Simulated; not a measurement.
# Calculations on BeBr2 and related structures

### Relaxation

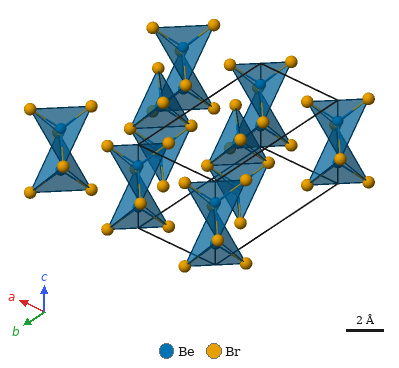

Solid BeBr2 (set up in Ibam), before the relaxation. Style: polyhedral. Shown: the conventional cell (2 times the calculation's cell), repeated 2 × 1 × 1 with one cell outlined, from a free direction. Lengths and directions refer to the drawn axes.

Level of theory: DFT PBE+D3(BJ), scalar-relativistic, plane waves, PAW.

The input:
```yaml
crystal:
  lattice:
    - [-2.7845, 5.2025, 2.7715]
    - [2.7845, -5.2025, 2.7715]
    - [2.7845, 5.2025, -2.7715]
  atoms:
    - { symbol: Be, position: [0.25, 0.25, 0.0] }
    - { symbol: Be, position: [0.75, 0.75, 0.0] }
    - { symbol: Br, position: [0.11501, 0.2142, 0.32921] }
    - { symbol: Br, position: [0.88499, 0.7858, 0.67079] }
    - { symbol: Br, position: [0.38499, 0.7142, 0.09919] }
    - { symbol: Br, position: [0.61501, 0.2858, 0.90081] }
basis:
  ecutwfc: 420
kpoints:
  mp_grid: { grid: [6, 6, 6] }
hamiltonian:
  xc: pbe
  dispersion: d3bj
scf:
  occupations: { method: gaussian, width: 0.02 }
output:
  forces: true
  stress: true
  eigenvalues: true
  write_density: true
  write_potential: true
  elf: true
  volumetric_format: npy
relax:
  adjacent_minimum: "off"
  f_tol: 0.005
  max_steps: 80
  cell: { stress_tol: 0.05 }
```

Command:
```bash
dft run input.yaml --threads 4 --pin off --max-ram 9216MiB --backend cpu --events-out ev --progress --plain --runs-dir out
```

**Predict the outcome.**

The largest moves relative to the cell, 0.019 Å, are those of Br3, Br4, Br5 and Br6. Br4 goes roughly along −a. Be stays in place. Cell: a 5.569 → 5.527 Å (−0.8 %), b 10.405 → 10.441 Å (+0.3 %), c 5.543 → 5.501 Å (−0.8 %). Volume −1.2 %. The space group stays Ibam (No. 72). After 4 accepted moves (5 points after the start) the energy has fallen by 3.1 meV per cell of the calculation. The largest force component goes from 0.069 to 0.0042 eV/Å. Pressure: 0.09 GPa at the start and 0.02 GPa at the end. At 1 point the geometry stayed and the basis and grid were re-selected for the new cell (energy shift of 0.2 meV per cell of the calculation at most each time). Cost: 16 s on 4 threads of Arm Neoverse V1, on a shared host, peak memory 0.55 GiB.

History of the run:

```json
{"step": "0", "E − E(0), meV/atom": "0.00", "largest force component, eV/Å": "0.0689", "pressure, GPa": "0.09", "volume, Å³/atom": "26.766", "note": ""}
{"step": "1", "E − E(0), meV/atom": "-0.50", "largest force component, eV/Å": "0.0196", "pressure, GPa": "-0.05", "volume, Å³/atom": "26.394", "note": ""}
{"step": "2", "E − E(0), meV/atom": "-0.53", "largest force component, eV/Å": "0.0032", "pressure, GPa": "-0.01", "volume, Å³/atom": "26.454", "note": ""}
{"step": "3", "E − E(0), meV/atom": "-0.53", "largest force component, eV/Å": "0.0025", "pressure, GPa": "0.00", "volume, Å³/atom": "26.459", "note": ""}
{"step": "4", "E − E(0), meV/atom": "-0.54", "largest force component, eV/Å": "0.0042", "pressure, GPa": "0.02", "volume, Å³/atom": "26.452", "note": ""}
{"step": "5", "E − E(0), meV/atom": "-0.52", "largest force component, eV/Å": "0.0042", "pressure, GPa": "0.02", "volume, Å³/atom": "26.452", "note": "same geometry, new basis"}
```

### Relaxation

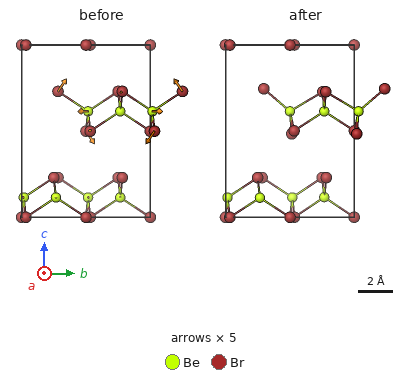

The structure of a defect cell of composition Be₇Br₁₆ (cell charge −2) before (left) and after (right) a relaxation, at one scale. The orange arrows give the displacements, magnified 5 times.

A ball-and-stick model of the cell of the calculation (origin shifted), seen along the a axis.

Case: Be vacancy, atoms relaxed.

All numbers below come from DFT PBE+D3(BJ), scalar-relativistic, plane waves, PAW.

Input file:
```yaml
crystal:
  lattice:
    - [-5.5265547945, 0.0, 5.5008916165]
    - [5.5265547945, 0.0, 5.5008916165]
    - [0.0, 10.4412730195, 0.0]
  atoms:
    - { symbol: Be, position: [0.125, 0.125, 0.0] }
    - { symbol: Be, position: [0.125, 0.625, 0.5] }
    - { symbol: Be, position: [0.625, 0.625, 0.0] }
    - { symbol: Be, position: [0.875, 0.375, 0.5] }
    - { symbol: Be, position: [0.375, 0.375, 0.0] }
    - { symbol: Be, position: [0.375, 0.875, 0.5] }
    - { symbol: Be, position: [0.875, 0.875, 0.0] }
    - { symbol: Br, position: [0.8912360919, 0.1087639081, 0.1153588417] }
    - { symbol: Br, position: [0.3912360919, 0.1087639081, 0.6153588417] }
    - { symbol: Br, position: [0.3912360919, 0.6087639081, 0.1153588417] }
    - { symbol: Br, position: [0.8912360919, 0.6087639081, 0.6153588417] }
    - { symbol: Br, position: [0.1087639081, 0.3912360919, 0.3846411583] }
    - { symbol: Br, position: [0.6087639081, 0.3912360919, 0.8846411583] }
    - { symbol: Br, position: [0.6087639081, 0.8912360919, 0.3846411583] }
    - { symbol: Br, position: [0.1087639081, 0.8912360919, 0.8846411583] }
    - { symbol: Br, position: [0.1412360919, 0.3587639081, 0.8846411583] }
    - { symbol: Br, position: [0.6412360919, 0.3587639081, 0.3846411583] }
    - { symbol: Br, position: [0.6412360919, 0.8587639081, 0.8846411583] }
    - { symbol: Br, position: [0.1412360919, 0.8587639081, 0.3846411583] }
    - { symbol: Br, position: [0.8587639081, 0.1412360919, 0.6153588417] }
    - { symbol: Br, position: [0.3587639081, 0.1412360919, 0.1153588417] }
    - { symbol: Br, position: [0.3587639081, 0.6412360919, 0.6153588417] }
    - { symbol: Br, position: [0.8587639081, 0.6412360919, 0.1153588417] }
total_charge: -2
basis:
  ecutwfc: 420
kpoints:
  mp_grid: { grid: [4, 4, 2] }
hamiltonian:
  xc: pbe
  dispersion: d3bj
scf:
  occupations: { method: gaussian, width: 0.05 }
output:
  forces: true
  stress: true
  eigenvalues: true
  write_density: true
  write_potential: true
  elf: true
  volumetric_format: npy
relax:
  adjacent_minimum: "off"
  f_tol: 0.02
  max_steps: 50
```

Command:
```bash
dft run input.yaml --threads 4 --pin off --max-ram 9216MiB --backend cpu --events-out ev --progress --plain --runs-dir out
```

Summarise the run.

After 5 geometry steps the energy has fallen by 0.576 eV per cell of the calculation. The largest force component goes from 1.6 to 0.0028 eV/Å. The largest moves, 0.22 Å, are those of Br9, Br14, Br17 and Br20. Br20 goes along [1 1 1]. Largest moves by element: Br 0.22 Å, Be 0.19 Å. The lattice vectors keep their values. Near-neighbour distances that change, for instance: Be4–Br11 2.188 → 2.326 Å, Be4–Br17 2.188 → 2.093 Å, Be1–Br15 2.188 → 2.182 Å. Bond angles that change, for instance: Br17–Be4–Br20 102.1° → 120.6°, Br11–Be4–Br12 102.1° → 94.4°, Br11–Be4–Br20 113.2° → 107.9°. Cost: 2.4 min on 4 threads of Arm Neoverse V1, on a shared host, peak memory 1.6 GiB.

Limits of the set-up: the periodic images lie only 7.8 Å apart, so the values are limited by the cell's size; the cell is charged, on a uniform background, and energies carry no finite-size correction.

### Path

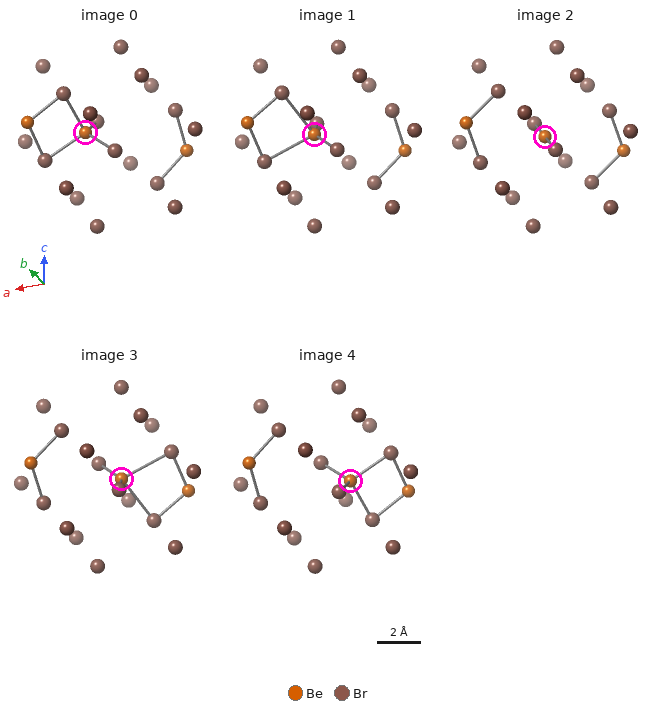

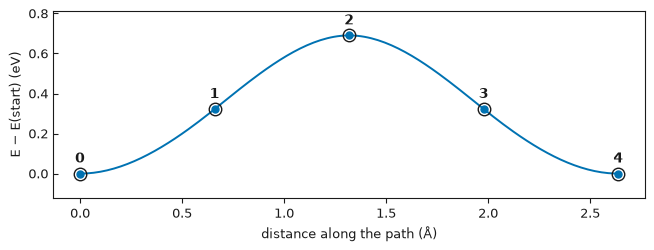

A search for the minimum-energy path of a defect cell of composition Be$_{7}$Br$_{16}$ (cell charge −2) with a Be vacancy (23 atoms in the cell) by the nudged elastic band. Images are numbered from 0 (start) to 4 (end). A ball-and-stick model of the atoms within 5.4 Å of the middle of the path, seen from a free direction. The moving atom is ringed, with any periodic copies. Bonds to atoms that aren't drawn are left out.

Computed with DFT PBE+D3(BJ), scalar-relativistic, plane waves, PAW. Run with plane-wave cutoff 420 eV; k-point mesh 4 × 4 × 2; Gaussian smearing 0.05 eV; 3 movable images; no climbing image; force threshold 0.05 eV/Å; iteration limit 60.

### Read off the barrier and say what moves.

The barrier is about 0.69 eV in both directions, with image 2 at the top; the ends have the same energy. It is a vacancy jump: a nearby atom moves into the empty site and leaves its own site empty. A Be atom travels furthest, 2.38 Å from end to end, along [−1 −1 0], on a straight line. At the highest image its nearest neighbour (Br) is 1.97 Å away, against 2.09 Å at the start, and the surrounding atoms stand up to 0.21 Å off the mean of their end positions. The band converged in 5 iterations. The largest component of the band force went from 2.4 to 0.041 eV/Å. No image climbed, so unless symmetry puts the highest image on the saddle point, the true maximum along this path can be higher.

Limits of the set-up: the periodic images lie only 7.8 Å apart, so the values are limited by the cell's size; the cell is charged, on a uniform background, and energies carry no finite-size correction.
